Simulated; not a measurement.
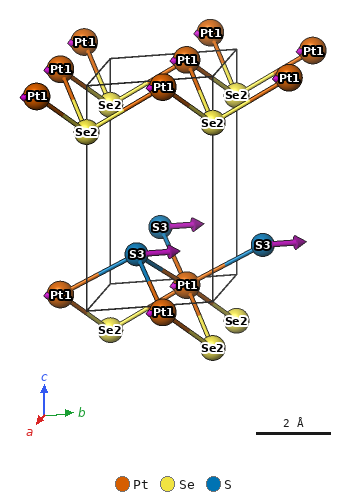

One vibrational mode of crystalline PtSeS at the zone centre. Displacements are drawn as purple arrows; their common scale and sign are arbitrary. Style: ball-and-stick. Shown: the cell of the calculation, slightly off an axis.

These are results of an electronic-structure code, DFT PBE, scalar-relativistic, plane waves, PAW, not measurements. Settings: plane-wave cutoff 420 eV; k-point mesh 12 × 12 × 4; occupations fixed; no spin polarisation.

Frequencies are those without the non-analytic (LO–TO) term.

Give the symmetry, activity and frequency of this mode.

Answer. This is the E mode (doubly degenerate; one member of the set is drawn) at 278 cm⁻¹, optical level 3 of 4, counted from below, infrared- and Raman-active by symmetry. The S and Se sublattices move against the Pt sublattice, along b; it stretches the shortest Pt–S bonds (2.43 Å); the kinetic energy is shared as S 81 %, Pt 18 %, Se 1 %. Its infrared intensity is 5.5 (D/Å)²/amu for the set.

Time and hardware: the PBE phonon run behind this took 6.3 min of wall time on one thread of Intel Xeon 6975P-C (Granite Rapids), with a peak memory of 1.3 GiB. The host was shared, and the program was a development build.
